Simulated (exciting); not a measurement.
**HfOs: 7 runs along one coordinate**

System: HfOs (2 atoms in the cell).
Method: Kohn-Sham DFT of a periodic cell, PBEsol, all-electron LAPW+lo, shipped species files, no spin polarisation (exciting sodium).

The 7 runs differ only in the geometry, by an even scaling of the cell at fixed fractional positions. The structure derives from an entry of the Crystallography Open Database.

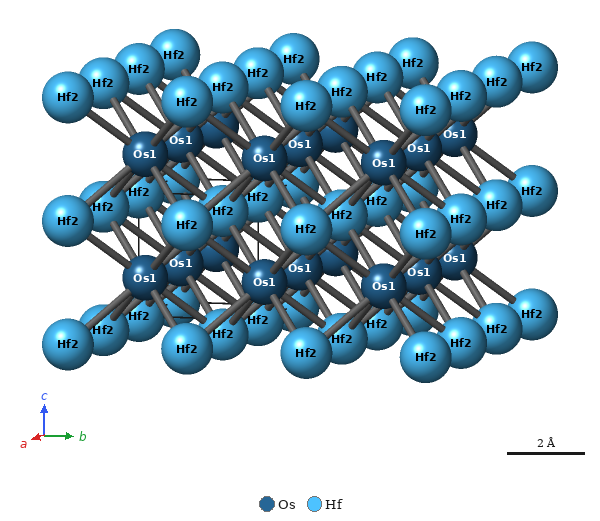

Figure 1. The structure of run 4 (ball-and-stick view of the cell of the calculation, repeated 3 × 3 × 2, seen slightly off an axis; atoms are numbered from 1 in the order of the input). An atom can appear more than once, as a periodic image.

**Input of run 4**
```
<input>
  <title>HfOs</title>
  <structure speciespath="./" tshift="false">
    <crystal scale="1">
      <basevect>6.120822917663 0.000000000000 0.000000000000</basevect>
      <basevect>0.000000000000 6.120822917663 0.000000000000</basevect>
      <basevect>0.000000000000 0.000000000000 6.120822917663</basevect>
    </crystal>
    <species speciesfile="Os.xml" rmt="2.3">
      <atom coord="0.500000000000 0.500000000000 0.500000000000"/>
    </species>
    <species speciesfile="Hf.xml" rmt="2.3">
      <atom coord="0.000000000000 0.000000000000 0.000000000000"/>
    </species>
  </structure>
  <groundstate do="fromscratch" ngridk="8 8 8" rgkmax="9" gmaxvr="14" lmaxapw="10" lmaxmat="10" lmaxvr="8" xctype="GGA_PBE_SOL" stype="Fermi Dirac" swidth="0.00183747" nempty="18" ValenceRelativity="iora*" epsengy="1e-05" epspot="1e-05" maxscl="60" tforce="true" outputlevel="normal"/>
  <properties>
    <chargedensityplot>
      <plot3d>
        <box grid="17 17 17">
          <origin coord="0 0 0"/>
          <point coord="1 0 0"/>
          <point coord="0 1 0"/>
          <point coord="0 0 1"/>
        </box>
      </plot3d>
    </chargedensityplot>
    <elfplot>
      <plot3d>
        <box grid="17 17 17">
          <origin coord="0 0 0"/>
          <point coord="1 0 0"/>
          <point coord="0 1 0"/>
          <point coord="0 0 1"/>
        </box>
      </plot3d>
    </elfplot>
    <exccplot>
      <plot3d>
        <box grid="17 17 17">
          <origin coord="0 0 0"/>
          <point coord="1 0 0"/>
          <point coord="0 1 0"/>
          <point coord="0 0 1"/>
        </box>
      </plot3d>
    </exccplot>
  </properties>
</input>
```

Command:
```bash
OMP_NUM_THREADS=1 exciting_smp
```

Lattice vectors (Å) and fractional positions of run 4:
```
   3.239000    0.000000    0.000000
   0.000000    3.239000    0.000000
   0.000000    0.000000    3.239000
Os  0.500000  0.500000  0.500000
Hf  0.000000  0.000000  0.000000
```

Run 5 has the same physical settings and fractional positions; its lattice vectors (Å) are:
```
   3.260451    0.000000    0.000000
   0.000000    3.260451    0.000000
   0.000000    0.000000    3.260451
```

**Results, with one run withheld**

```csv
run,volume per atom (Å³),"free energy per atom, from the lowest run given (meV)"
1,15.971,29.65
2,16.311,8.92
3,16.651,0.00
4,16.990,2.59
5,17.330,?
6,17.670,32.79
7,18.010,60.47
```

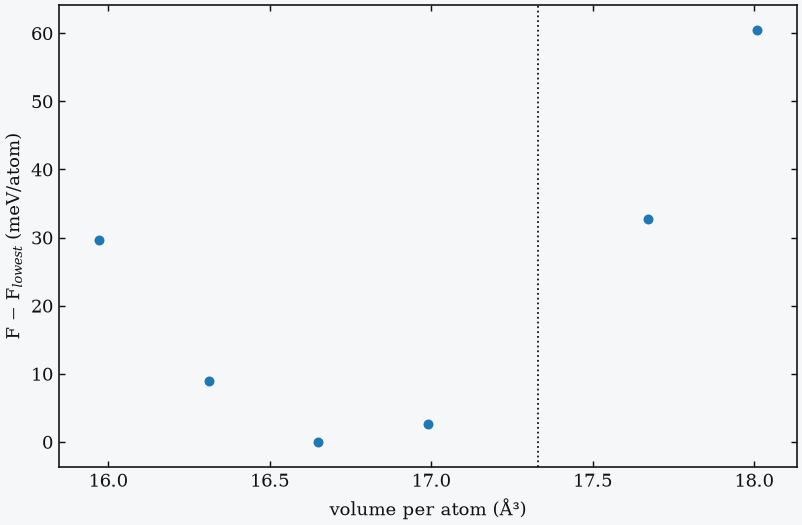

Figure 2. Free energy per atom of the runs given; the dotted line marks run 5.

What should run 5 give?

A cubic polynomial in V^(−2/3) (the Birch–Murnaghan form), fitted to the 6 runs given, misses them by at most 0.46 meV per atom. With x = V^(−2/3) − 0.15180 Å⁻², it reads F = 0.77794 − 2183.5 x + 1.1887e+06 x² + 2.6802e+06 x³ (meV per atom). At run 5 it gives 13.42 meV per atom, and the run itself gives 13.02. The fit has its minimum at 16.756 Å³ per atom, where V d²F/dV² gives 237 GPa: the bulk modulus at this level, since symmetry fixes the shape and the positions.

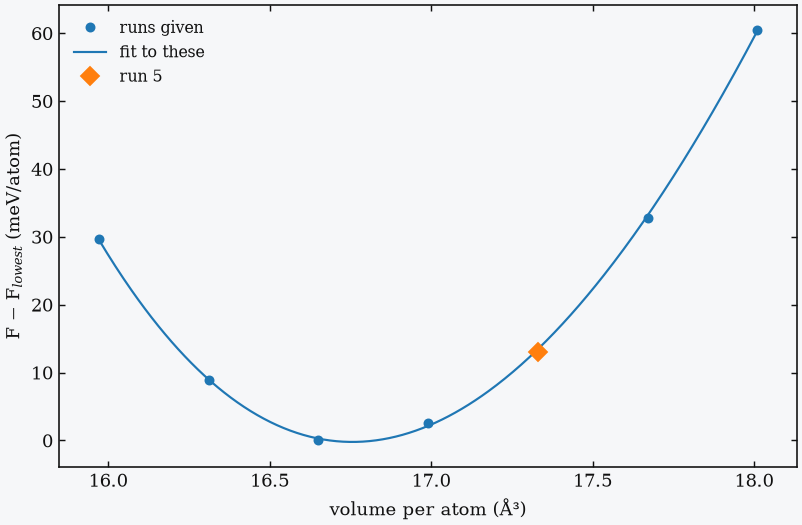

Figure 3. The fit and the withheld run.

**Some lines of the output (run 5)**
```
[...]
 Fermi energy                               :         0.50131494
 DOS at Fermi energy (states/Ha/cell)       :         7.49546297
 Absolute change in total energy   (target) :  0.932224E-03  ( 0.100000E-04)
 Total energy                               :    -32370.37277982
 DOS at Fermi energy (states/Ha/cell)       :         7.49546944
 Absolute change in total energy   (target) :  0.126091E-03  ( 0.100000E-04)
 Total energy                               :    -32370.37278721
 DOS at Fermi energy (states/Ha/cell)       :         7.49547118
 Absolute change in total energy   (target) :  0.738267E-05  ( 0.100000E-04)
 Total energy                               :    -32370.37278311
 DOS at Fermi energy (states/Ha/cell)       :         7.49547117
 Absolute change in total energy   (target) :  0.409867E-05  ( 0.100000E-04)
 Total energy                               :    -32370.37278489
 DOS at Fermi energy (states/Ha/cell)       :         7.49547183
```

Notes: Spin–orbit coupling is left out, which matters for Hf and Os.

Wall time of the runs with 2 atoms in the input: PBEsol equation of state (6 runs), 45 to 60 s each; PBEsol single point, 98 s. They ran on one thread of Intel Xeon 6975P-C (Granite Rapids). This isn't a like-for-like benchmark. The hosts were shared, so the times are rough.
